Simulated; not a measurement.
System: SrGaGeH, space group P3m1 (No. 156).

The given structure:
```yaml
crystal:
  lattice:
    - [4.22210, 0.00000, 0.00000]
    - [-2.11110, 3.65640, 0.00000]
    - [0.00000, 0.00000, 4.96910]
  atoms:
    - { symbol: Sr, position: [0.00000, 0.00000, 0.00000] }
    - { symbol: Ga, position: [0.66667, 0.33333, 0.55850] }
    - { symbol: Ge, position: [0.33333, 0.66667, 0.44020] }
    - { symbol: H, position: [0.66667, 0.33333, 0.90560] }
```

Input of one of the runs behind the figure:
```
crystal:
  lattice:
    - [4.2500635477, 0.0, 0.0]
    - [-2.1250317739, 3.680663, 0.0]
    - [0.0, 0.0, 5.0020089061]
  atoms:
    - { symbol: Sr, position: [0.0, 0.0, 0.0] }
    - { symbol: Ga, position: [0.6666666667, 0.3333333333, 0.5585] }
    - { symbol: Ge, position: [0.3333333333, 0.6666666667, 0.4402] }
    - { symbol: H, position: [0.6666666667, 0.3333333333, 0.9056] }
kpoints:
  mp_grid: { grid: [8, 8, 6] }
scf:
  occupations: { method: fermi_dirac, width: 0.03 }
hamiltonian:
  xc: pbesol
  pseudopotentials: { kind: paw }
output:
  forces: true
  stress: true
  eigenvalues: true
  efg: { contact_densities: true }
```

Command:
```bash
dft run input.yaml --threads 1 --pin off --max-ram 4096MiB --backend cpu --events-out ev --progress --plain --runs-dir out
```

Method: periodic Kohn-Sham DFT of a crystal at fixed atoms, scaled to the stated factor times the given cell; pressure positive in compression. Level: PBEsol.

method frozen-core PAW; relativity scalar; k mesh 8×8×6; occupations Fermi–Dirac; smearing width 0.03 eV; wave cutoff 420 eV; PAW set soft_2.

V(given) is 19.18 Å³/atom.

Predict the pressure against V/V(given). The V/V(given) takes the values 0.96, 0.99, 1.02, 1.06.

The pressure falls from 1.009 GPa at V/V(given) 0.96 to −3.934 GPa at 1.06, and changes sign near 0.98.

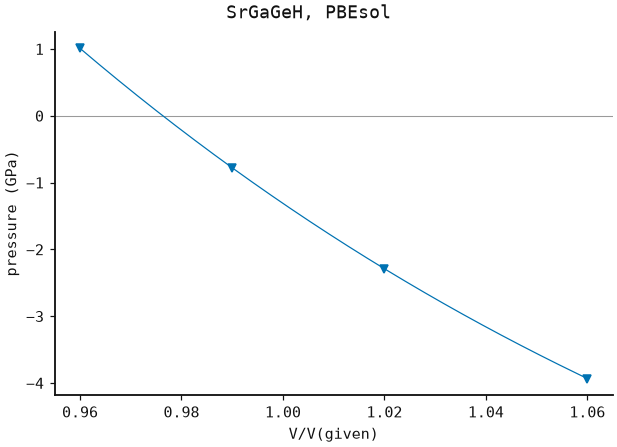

Caveats: PAW files made with PBE; small gap, it may come from the mesh; shape and atomic fractions are frozen while scaling, which makes layered, chain and framework solids too stiff.

Run times: 4 timed runs behind this (inputs of 4 atoms) needed 12 to 15 s of wall time each, on one thread of Arm Neoverse V1. The hosts were shared, and the program was a development build.
